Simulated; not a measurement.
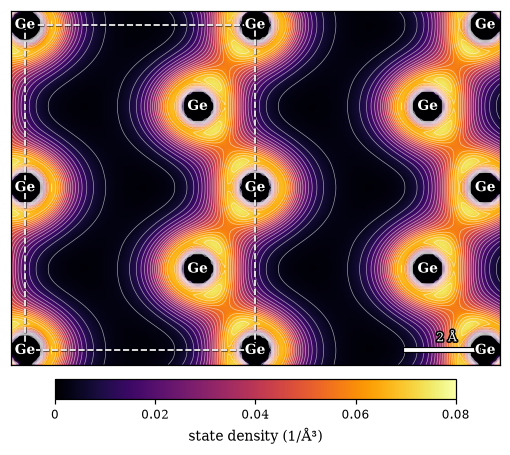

Ge. Density of the Kohn–Sham states from −12.8 to −8.5 eV about the Fermi level (the lower third of the occupied valence band), scaled to one electron a cell: a map on the (110) plane of the conventional cell.

Space group Fd-3m.

All numbers below come from DFT PBEsol, scalar-relativistic, plane waves, PAW.

In a PAW calculation such maps are meaningful between the atoms, not at the nuclei.

```
Ge
1.0
     5.65782    0.00000    0.00000
     0.00000    5.65782    0.00000
     0.00000    0.00000    5.65782
Ge
8
Cartesian
  2.8289 0.0000 0.0000
  0.0000 2.8289 0.0000
  0.0000 0.0000 2.8289
  2.8289 2.8289 2.8289
  4.2434 1.4145 1.4145
  1.4145 4.2434 1.4145
  1.4145 1.4145 4.2434
  4.2434 4.2434 4.2434
```

Question: Which atoms and orbitals make up these states?

Answer: Projected on a minimal set of atomic orbitals (Löwdin), they are Ge 4s (75 %) and Ge 4p (25 %). At the bottom of an sp band the diffuse p orbitals of such a set take a share of s-like charge between the atoms, so the p share there is overstated.

The run took 1 s on 2 threads of AMD EPYC 7R43 64-Core Processor (Zen 3), on a shared host, peak memory 0.38 GiB.
